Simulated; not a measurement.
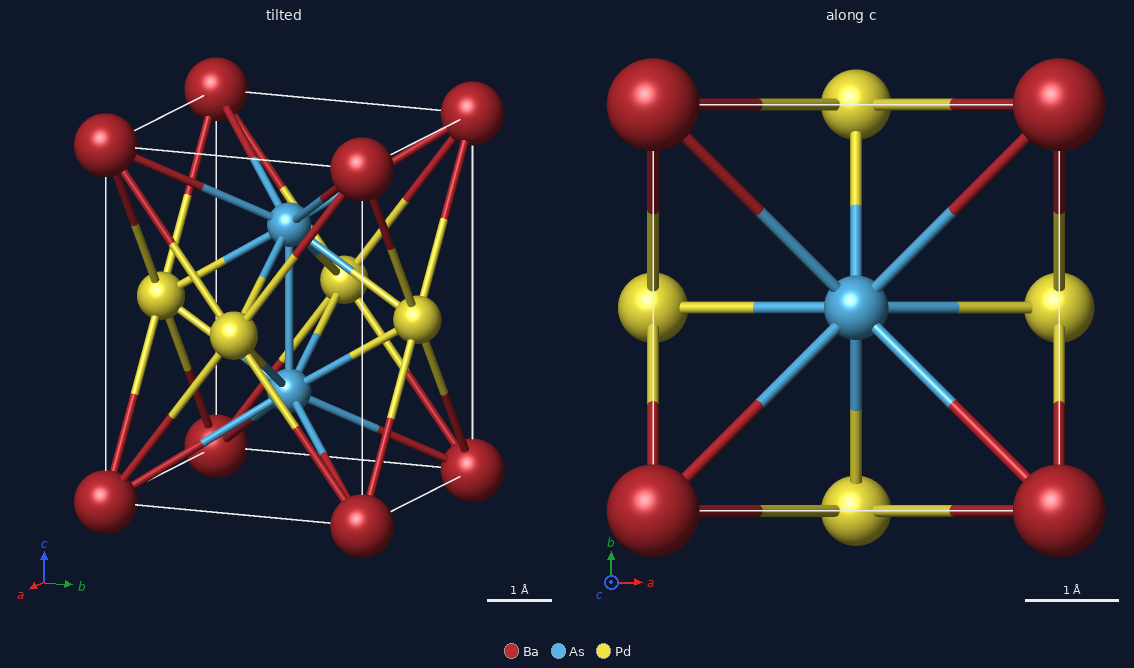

Drawn in the ball-and-stick manner and seen slightly off an axis and along the c axis. Thin lines show the conventional unit cell, with boundary atoms drawn in all their periodic places. Cell: a = 4.41 Å, b = 4.41 Å, c = 5.78 Å, α = 90.00°, β = 90.00°, γ = 90.00°.

Its origin is a structure listed in the Materials Project. Earlier steps of the study may have refined or changed the cell and positions. It was run through an electronic-structure code as a DFT input.

> What structure is drawn here?

The structure is one of BaAs2Pd2. It is primitive tetragonal, space group P4/mmm (No. 123). One cell contains 1 Ba, 2 As, 2 Pd, 5 atoms in all. The Ba atoms are each bonded to eight As and eight Pd (about 3.5 Å to As, 3.6 Å to Pd). Each As atom has four Ba, four Pd and one As (about 3.5 Å to Ba, 2.6 Å to Pd, 2.7 Å to As) around it. With all bonds counted the structure is a three-dimensional framework. Leaving out the bonds to Ba, what remains is AsPd layers parallel to (001).

Results below were computed with an electronic-structure code, DFT PBE, scalar-relativistic, plane waves, PAW; the settings were a plane-wave cutoff of 420 eV, k-point mesh 8×8×6, Gaussian smearing of 0.1 eV, no spin polarisation.

> Predict the gap.

No gap: in this calculation bands cross the Fermi level.

> How are the electrons shared out in a Bader analysis?

Ba +1.31 e; As -0.39 e; Pd -0.26 e.

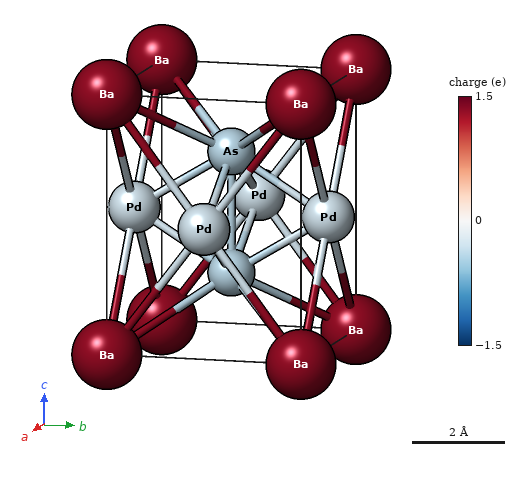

The atoms coloured by those charges. The run's cell of 5 atoms is drawn.

> Has the structure come to rest?

Yes. All forces vanish to within 0.01 eV/Å. The pressure is 0.0 GPa, close to zero.

Cost: a run of the PBE single point behind this (5 atoms in its input) took 50 s on 2 threads of Arm Neoverse V1, with a peak memory of 0.72 GiB. The command was `dft run input.yaml --threads 2 --pin off --max-ram 5120MiB --backend cpu --events-out ev --progress --plain --runs-dir out`. The host was shared, so the time is rough. The program was a development build.
